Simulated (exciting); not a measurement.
# Li (Fm-3m) in exciting: reference runs

How does Li come out in PBE? The cell is run as given and disturbed.

All numbers are computed with exciting sodium; they aren't measurements. Logs are shortened: lines on timing, memory, paths and dates and some standing lists are left out, and cuts for length are marked.

### 1 The crystal as given

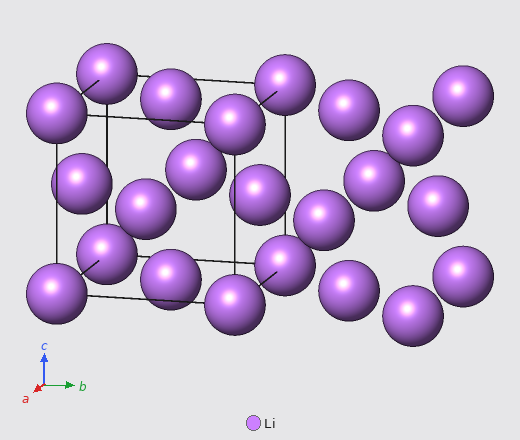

The structure, seen slightly off an axis (lithium purple).

This isn't the form of Li at room conditions, which is bcc.

### 2 Single point, PBE

Input file input.xml:

```xml
<input>
  <title>Li</title>
  <structure speciespath="./" tshift="false">
    <crystal scale="1">
      <basevect>0.000000000000 4.161176926426 4.161176926426</basevect>
      <basevect>4.161176926426 0.000000000000 4.161176926426</basevect>
      <basevect>4.161176926426 4.161176926426 0.000000000000</basevect>
    </crystal>
    <species speciesfile="Li.xml" rmt="1.7">
      <atom coord="0.000000000000 0.000000000000 0.000000000000"/>
    </species>
  </structure>
  <groundstate do="fromscratch" ngridk="10 10 10" rgkmax="7" gmaxvr="14" lmaxapw="10" lmaxmat="10" lmaxvr="8" xctype="GGA_PBE" stype="Fermi Dirac" swidth="0.00183747" nempty="8" ValenceRelativity="zora" epsengy="1e-05" epspot="1e-05" maxscl="60" tforce="true" outputlevel="normal"/>
</input>
```

Potentials or basis: all-electron LAPW+lo, shipped species files, valence relativity zora.

Command:

```console
> OMP_NUM_THREADS=1 exciting_smp
```

INFO.OUT:

```text
================================================================================
EXCITING SODIUM started
[... 10 lines left out ...]

 Lattice vectors (cartesian) :
      0.0000000000      4.1611769264      4.1611769264
      4.1611769264      0.0000000000      4.1611769264
      4.1611769264      4.1611769264      0.0000000000

 Reciprocal lattice vectors (cartesian) :
     -0.7549769474      0.7549769474      0.7549769474
      0.7549769474     -0.7549769474      0.7549769474
      0.7549769474      0.7549769474     -0.7549769474

 Unit cell volume                           :     144.1048310845
 Brillouin zone volume                      :       1.7213178183

 Species :    1 (Li)
     parameters loaded from                 :    Li.xml
     name                                   :    lithium
     nuclear charge                         :      -3.00000000
     electronic charge                      :       3.00000000
     atomic mass                            :   12652.66897000
     muffin-tin radius                      :       1.70000000
     # of radial points in muffin-tin       :     250

     atomic positions (lattice) :
       1 :   0.00000000  0.00000000  0.00000000

 Total number of atoms per unit cell        :       1

 Spin treatment                             :    spin-unpolarised

 Number of Bravais lattice symmetries       :      48
 Number of crystal symmetries               :      48

 k-point grid                               :      10   10   10
 Total number of k-points                   :      47
 k-point set is reduced with crystal symmetries

 R^MT_min * |G+k|_max (rgkmax)              :       7.00000000
 Species with R^MT_min                      :       1 (Li)
 Maximum |G+k| for APW functions            :       4.11764706
 Maximum |G| for potential and density      :      14.00000000

 G-vector grid sizes                        :      27    27    27
 Total number of G-vectors                  :    6615

 Maximum angular momentum used for
     APW functions                          :      10
     computing H and O matrix elements      :      10
     potential and density                  :       8
     inner part of muffin-tin               :       2

 Total nuclear charge                       :      -3.00000000
 Total electronic charge                    :       3.00000000
 Total core charge                          :       0.00000000
 Total valence charge                       :       3.00000000

 Number of empty states                     :       8
 Total number of valence states             :      10

 Maximum Hamiltonian size                   :     178
 Maximum number of plane-waves              :     176
 Total number of local-orbitals             :       2

 Exchange-correlation type                  :      20
[... 23 lines left out ...]
+ SCF iteration number :    1                                                  +
++++++++++++++++++++++++++++++++++++++++++++++++++++++++++++++++++++++++++++++++
 Total energy                               :        -7.54082215
 _______________________________________________________________
 Fermi energy                               :         0.01049223
 Kinetic energy                             :         7.46103999
 Coulomb energy                             :       -13.13751086
 Exchange energy                            :        -1.78526771
 Correlation energy                         :        -0.07908356

 DOS at Fermi energy (states/Ha/cell)       :        15.42646517

 Electron charges :
     core                                   :         0.00000000
     core leakage                           :         0.00000000
     valence                                :         3.00000000
     interstitial                           :         0.92227268
     charge in muffin-tin spheres :
                  atom     1    Li          :         2.07772732
     total charge in muffin-tins            :         2.07772732
     total charge                           :         3.00000000

++++++++++++++++++++++++++++++++++++++++++++++++++++++++++++++++++++++++++++++++
+ SCF iteration number :    2                                                  +
++++++++++++++++++++++++++++++++++++++++++++++++++++++++++++++++++++++++++++++++
 Total energy                               :        -7.53469643
 _______________________________________________________________
 Fermi energy                               :         0.01044387
 Kinetic energy                             :         7.45995069
 Coulomb energy                             :       -13.13117964
 Exchange energy                            :        -1.78439010
 Correlation energy                         :        -0.07907738

 DOS at Fermi energy (states/Ha/cell)       :        15.43600173

 Electron charges :
     core                                   :         0.00000000
     core leakage                           :         0.00000000
     valence                                :         3.00000000
     interstitial                           :         0.92238645
     charge in muffin-tin spheres :
                  atom     1    Li          :         2.07761355
     total charge in muffin-tins            :         2.07761355
     total charge                           :         3.00000000

 RMS change in effective potential (target) :   56.6189      ( 0.100000E-04)
 Absolute change in total energy   (target) :  0.612572E-02  ( 0.100000E-04)
 Charge distance                   (target) :  0.495523E-03  ( 0.100000E-04)
 Abs. change in max-nonIBS-force   (target) :   0.00000      ( 0.500000E-04)

++++++++++++++++++++++++++++++++++++++++++++++++++++++++++++++++++++++++++++++++
+ SCF iteration number :    3                                                  +
++++++++++++++++++++++++++++++++++++++++++++++++++++++++++++++++++++++++++++++++
 Total energy                               :        -7.53006138
 _______________________________________________________________
 Fermi energy                               :         0.01039754
 Kinetic energy                             :         7.45856912
 Coulomb energy                             :       -13.12588836
 Exchange energy                            :        -1.78366809
 Correlation energy                         :        -0.07907404

 DOS at Fermi energy (states/Ha/cell)       :        15.44357875

 Electron charges :
     core                                   :         0.00000000
     core leakage                           :         0.00000000
     valence                                :         3.00000000
     interstitial                           :         0.92247090
     charge in muffin-tin spheres :
                  atom     1    Li          :         2.07752910
     total charge in muffin-tins            :         2.07752910
     total charge                           :         3.00000000
[... 129 lines left out ...]
 DOS at Fermi energy (states/Ha/cell)       :        15.46094786

 Electron charges :
     core                                   :         0.00000000
     core leakage                           :         0.00000000
     valence                                :         3.00000000
     interstitial                           :         0.92259052
     charge in muffin-tin spheres :
                  atom     1    Li          :         2.07740948
     total charge in muffin-tins            :         2.07740948
     total charge                           :         3.00000000

 RMS change in effective potential (target) :  0.935130E-05  ( 0.100000E-04)
 Absolute change in total energy   (target) :  0.215688E-05  ( 0.100000E-04)
 Charge distance                   (target) :  0.163909E-06  ( 0.100000E-04)
 Abs. change in max-nonIBS-force   (target) :   0.00000      ( 0.500000E-04)

++++++++++++++++++++++++++++++++++++++++++++++++++++++++++++++++++++++++++++++++
+ SCF iteration number :    9                                                  +
++++++++++++++++++++++++++++++++++++++++++++++++++++++++++++++++++++++++++++++++
 Total energy                               :        -7.52214076
 _______________________________________________________________
 Fermi energy                               :         0.01023125
 Kinetic energy                             :         7.45466641
 Coulomb energy                             :       -13.11548624
 Exchange energy                            :        -1.78225616
 Correlation energy                         :        -0.07906477

 DOS at Fermi energy (states/Ha/cell)       :        15.46094689

 Electron charges :
     core                                   :         0.00000000
     core leakage                           :         0.00000000
     valence                                :         3.00000000
     interstitial                           :         0.92259053
     charge in muffin-tin spheres :
                  atom     1    Li          :         2.07740947
     total charge in muffin-tins            :         2.07740947
     total charge                           :         3.00000000

 RMS change in effective potential (target) :  0.249153E-06  ( 0.100000E-04)
 Absolute change in total energy   (target) :  0.318356E-06  ( 0.100000E-04)
 Charge distance                   (target) :  0.244026E-07  ( 0.100000E-04)
 Abs. change in max-nonIBS-force   (target) :   0.00000      ( 0.500000E-04)

++++++++++++++++++++++++++++++++++++++++++++++++++++++++++++++++++++++++++++++++
| Convergency criteria checked for the last 2 iterations                       +
| Convergence targets achieved. Performing final SCF iteration                 +
++++++++++++++++++++++++++++++++++++++++++++++++++++++++++++++++++++++++++++++++
 Total energy                               :        -7.52214077
 _______________________________________________________________
 Fermi energy                               :         0.01023125
 Kinetic energy                             :         7.45466641
 Coulomb energy                             :       -13.11548625
 Exchange energy                            :        -1.78225616
 Correlation energy                         :        -0.07906477

 DOS at Fermi energy (states/Ha/cell)       :        15.46094445

 Electron charges :
     core                                   :         0.00000000
     core leakage                           :         0.00000000
     valence                                :         3.00000000
     interstitial                           :         0.92259053
     charge in muffin-tin spheres :
                  atom     1    Li          :         2.07740947
     total charge in muffin-tins            :         2.07740947
     total charge                           :         3.00000000

++++++++++++++++++++++++++++++++++++++++++++++++++++++++++++++++++++++++++++++++
+ Self-consistent loop stopped                                                 +
++++++++++++++++++++++++++++++++++++++++++++++++++++++++++++++++++++++++++++++++
 STATE.OUT is written

--------------------------------------------------------------------------------
- Writing atomic positions and forces                                          -
--------------------------------------------------------------------------------

 Atomic positions (lattice) :
 atom     1  Li  :     0.00000000    0.00000000    0.00000000

 Total atomic forces including IBS (cartesian) :
 atom     1  Li  :     0.00000000    0.00000000    0.00000000

 Atomic force components including IBS (cartesian) :
 atom     1  Li  :     0.00000000    0.00000000    0.00000000   HF force
                 :     0.00000000    0.00000000    0.00000000   core correction
                 :     0.00000000    0.00000000    0.00000000   IBS correction

********************************************************************************
[... 7 lines left out ...]
| EXCITING SODIUM stopped                                                      =
================================================================================
```

Run time: 13 s. Hardware: 1 thread of Arm Neoverse V1, shared host; peak memory 0.1 GiB.

What came out:

* Free energy: -204.6924 eV
* Band gap on the k mesh: none (metal or under the smearing width)
* All electrons inside the program's atomic spheres: Li 2.08 (radii Li 1.7 bohr)

Caveat: the log's total energy holds no entropy term; the free energy is that total less TS from the occupations.

(Part 1 of 2 ends here.)
